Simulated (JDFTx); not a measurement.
**Run report: InP, band-structure run**

- system: InP (4 atoms in the cell)
- method: Kohn-Sham DFT of a periodic cell, PBEsol, PseudoDojo-SR-PBEsol-0.4.1-standard, no spin polarisation (JDFTx 1.7.0 (patched build))

The structure derives from a Materials Project entry.

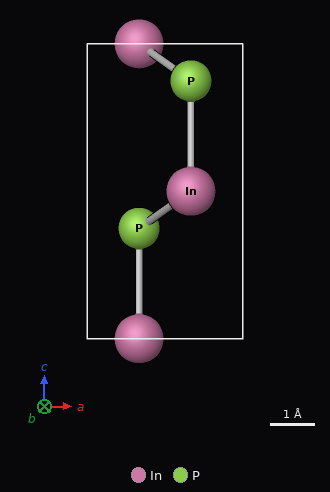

Figure 1. The input geometry (ball-and-stick view of the cell of the calculation, along the b axis).

## Summary

| quantity | value |
| --- | --- |
| outcome | converged |
| space group (tolerance 0.01 Å) | P6₃mc (186) |
| electrons treated | 36 |
| Fermi energy | 7.106 eV |
| gap on the band path | 0.55 eV |
| hardware | 1 thread of Arm Neoverse V1, 24 GiB of memory available, shared host |
| wall time | 2.5 min |
| peak memory | 0.22 GiB |

## The input
```
lattice Hexagonal 7.8765875919 12.9257079275
coords-type Lattice
ion In     0.3333333333     0.6666666667     0.0001962500 1
ion In     0.6666666667     0.3333333333     0.5001962500 1
ion P      0.3333333333     0.6666666667     0.3748047500 1
ion P      0.6666666667     0.3333333333     0.8748047500 1

ion-species pseudo/In.upf
ion-species pseudo/P.upf
elec-cutoff 35 280
elec-ex-corr gga-PBEsol
elec-smearing Fermi 0.0018374661
elec-n-bands 25
electronic-minimize nIterations 30 energyDiffThreshold 1e-06
davidson-band-ratio 1.3
forces-output-coords Cartesian
include path.kpoints
symmetries none
fix-electron-density run.$VAR

dump-name bands.$VAR
dump End Ecomponents EigStats BandEigs Kpoints Forces
```

## File path.kpoints
```
kpoint +0.0000000000 +0.0000000000 +0.0000000000 0.020000000000
kpoint +0.0833333333 +0.0000000000 +0.0000000000 0.020000000000
kpoint +0.1666666667 +0.0000000000 +0.0000000000 0.020000000000
kpoint +0.2500000000 +0.0000000000 +0.0000000000 0.020000000000
kpoint +0.3333333333 +0.0000000000 +0.0000000000 0.020000000000
kpoint +0.4166666667 +0.0000000000 +0.0000000000 0.020000000000
kpoint +0.5000000000 +0.0000000000 +0.0000000000 0.020000000000
kpoint +0.4444444444 +0.1111111111 +0.0000000000 0.020000000000
kpoint +0.3888888889 +0.2222222222 +0.0000000000 0.020000000000
kpoint +0.3333333333 +0.3333333333 +0.0000000000 0.020000000000
kpoint +0.2916666667 +0.2916666667 +0.0000000000 0.020000000000
kpoint +0.2500000000 +0.2500000000 +0.0000000000 0.020000000000
kpoint +0.2083333333 +0.2083333333 +0.0000000000 0.020000000000
kpoint +0.1666666667 +0.1666666667 +0.0000000000 0.020000000000
kpoint +0.1250000000 +0.1250000000 +0.0000000000 0.020000000000
kpoint +0.0833333333 +0.0833333333 +0.0000000000 0.020000000000
kpoint +0.0416666667 +0.0416666667 +0.0000000000 0.020000000000
kpoint +0.0000000000 +0.0000000000 +0.0000000000 0.020000000000
kpoint +0.0000000000 +0.0000000000 +0.1666666667 0.020000000000
kpoint +0.0000000000 +0.0000000000 +0.3333333333 0.020000000000
kpoint +0.0000000000 +0.0000000000 +0.5000000000 0.020000000000
kpoint +0.0714285714 +0.0000000000 +0.5000000000 0.020000000000
kpoint +0.1428571429 +0.0000000000 +0.5000000000 0.020000000000
kpoint +0.2142857143 +0.0000000000 +0.5000000000 0.020000000000
kpoint +0.2857142857 +0.0000000000 +0.5000000000 0.020000000000
kpoint +0.3571428571 +0.0000000000 +0.5000000000 0.020000000000
kpoint +0.4285714286 +0.0000000000 +0.5000000000 0.020000000000
kpoint +0.5000000000 +0.0000000000 +0.5000000000 0.020000000000
kpoint +0.4583333333 +0.0833333333 +0.5000000000 0.020000000000
kpoint +0.4166666667 +0.1666666667 +0.5000000000 0.020000000000
kpoint +0.3750000000 +0.2500000000 +0.5000000000 0.020000000000
kpoint +0.3333333333 +0.3333333333 +0.5000000000 0.020000000000
kpoint +0.2962962963 +0.2962962963 +0.5000000000 0.020000000000
kpoint +0.2592592593 +0.2592592593 +0.5000000000 0.020000000000
kpoint +0.2222222222 +0.2222222222 +0.5000000000 0.020000000000
kpoint +0.1851851852 +0.1851851852 +0.5000000000 0.020000000000
kpoint +0.1481481481 +0.1481481481 +0.5000000000 0.020000000000
kpoint +0.1111111111 +0.1111111111 +0.5000000000 0.020000000000
kpoint +0.0740740741 +0.0740740741 +0.5000000000 0.020000000000
kpoint +0.0370370370 +0.0370370370 +0.5000000000 0.020000000000
kpoint +0.0000000000 +0.0000000000 +0.5000000000 0.020000000000
kpoint +0.5000000000 +0.0000000000 +0.5000000000 0.020000000000
kpoint +0.5000000000 +0.0000000000 +0.3333333333 0.020000000000
kpoint +0.5000000000 +0.0000000000 +0.1666666667 0.020000000000
kpoint +0.5000000000 +0.0000000000 +0.0000000000 0.020000000000
kpoint +0.3333333333 +0.3333333333 +0.0000000000 0.020000000000
kpoint +0.3333333333 +0.3333333333 +0.1250000000 0.020000000000
kpoint +0.3333333333 +0.3333333333 +0.2500000000 0.020000000000
kpoint +0.3333333333 +0.3333333333 +0.3750000000 0.020000000000
kpoint +0.3333333333 +0.3333333333 +0.5000000000 0.020000000000
```

Command:
```bash
jdftx -c 1 -i bands.in -o bands.out
```

## Log
```
*************** JDFTx 1.7.0 (patched build) ***************

Input parsed successfully to the following command list (including defaults):
[... the input with its defaults ...]

---------- Initializing the Grid ----------
R =
[      7.87659     -3.93829            0  ]
[            0      6.82132            0  ]
[            0            0      12.9257  ]
unit cell volume = 694.482
G =
[   0.797704   0.460555         -0  ]
[          0   0.921109          0  ]
[          0         -0     0.4861  ]
Minimum fftbox size, Smin = [  60  60  100  ]
Chosen fftbox size, S = [  60  60  100  ]

---------- Initializing tighter grid for wavefunction operations ----------
R =
[      7.87659     -3.93829            0  ]
[            0      6.82132            0  ]
[            0            0      12.9257  ]
unit cell volume = 694.482
G =
[   0.797704   0.460555         -0  ]
[          0   0.921109          0  ]
[          0         -0     0.4861  ]
Minimum fftbox size, Smin = [  44  44  72  ]
Chosen fftbox size, S = [  48  48  72  ]

---------- Exchange Correlation functional ----------
Initalized PBEsol GGA exchange.
Initalized PBEsol GGA correlation.

---------- Setting up pseudopotentials ----------
Width of ionic core gaussian charges (only for fluid interactions / plotting) set to 0

Reading pseudopotential file 'pseudo/In.upf':
  'In' pseudopotential, 'PBESOL' functional
  Generated using ONCVPSP code by D. R. Hamann
  13 valence electrons, 3 orbitals, 6 projectors, 1001 radial grid points, with lMax = 2
    4D    l: 2   occupation: 10.0   eigenvalue: -0.683211
    5S    l: 0   occupation:  2.0   eigenvalue: -0.303394
    5P    l: 1   occupation:  1.0   eigenvalue: -0.092565
  Core radius for overlap checks: 2.17 bohrs.

Reading pseudopotential file 'pseudo/P.upf':
  'P' pseudopotential, 'PBESOL' functional
  Generated using ONCVPSP code by D. R. Hamann
  5 valence electrons, 2 orbitals, 6 projectors, 1001 radial grid points, with lMax = 2
    3S    l: 0   occupation:  2.0   eigenvalue: -0.511448
    3P    l: 1   occupation:  3.0   eigenvalue: -0.201377
  Core radius for overlap checks: 1.66 bohrs.

Initialized 2 species with 4 total atoms.

Folded 50 k-points by 1x1x1 to 50 k-points.

---------- Setting up k-points, bands, fillings ----------
No reducable k-points.
Computing the number of bands and number of electrons
Calculating initial fillings.
nElectrons:  36.000000   nBands: 25   nStates: 50

----- Setting up reduced wavefunction bases (one per k-point) -----
average nbasis = 6868.080 , ideal nbasis = 6868.426

---------- Setting up ewald sum ----------
Optimum gaussian width for ewald sums = 2.804059 bohr.
Real space sum over 1089 unit cells with max indices [  5  5  4  ]
Reciprocal space sum over 2873 terms with max indices [  6  6  8  ]

---------- Allocating electronic variables ----------
Reading n from file 'run.n' ... done
Initializing wave functions:  linear combination of atomic orbitals

----------- Band structure minimization -------------
Minimization will be done independently for each quantum number.

---- Minimization of quantum number:     0  [ +0.0000000 +0.0000000 +0.0000000 ]  0.040000000 ----
BandDavidson: Iter:   0  Eband: +0.049707672687924
BandDavidson: Iter:   1  Eband: +0.037570962270519  dEband: -1.213671e-02
BandDavidson: Iter:   2  Eband: +0.035599199462007  dEband: -1.971763e-03
BandDavidson: Iter:   3  Eband: +0.035208523543096  dEband: -3.906759e-04
[... 820 lines of inner loops ...]
BandDavidson: Iter:  11  Eband: +0.032132749032146  dEband: -1.395265e-06
BandDavidson: Iter:  12  Eband: +0.032131916069035  dEband: -8.329631e-07
BandDavidson: Converged (dEband<1.000000e-06)
	FillingsUpdate:  mu: +0.261238122  nElectrons: 36.000000
WARNING: these k-points are no uniform mesh, so that mu and the fillings of partly filled bands are only those of these points: take mu from the calculation that made the density or potential.

Dumping 'bands.eigStats' ...
	eMin: -0.278134 at state 44 ( [ +0.500000 +0.000000 +0.000000 ] spin 0 )
	HOMO: +0.250158 at state 0 ( [ +0.000000 +0.000000 +0.000000 ] spin 0 )
	mu  : +0.261238
	LUMO: +0.270549 at state 0 ( [ +0.000000 +0.000000 +0.000000 ] spin 0 )
	eMax: +0.535127 at state 43 ( [ +0.500000 +0.000000 +0.166667 ] spin 0 )
	HOMO-LUMO gap: +0.020391
	Optical gap  : +0.020391 at state 0 ( [ +0.000000 +0.000000 +0.000000 ] spin 0 )
Done!
```
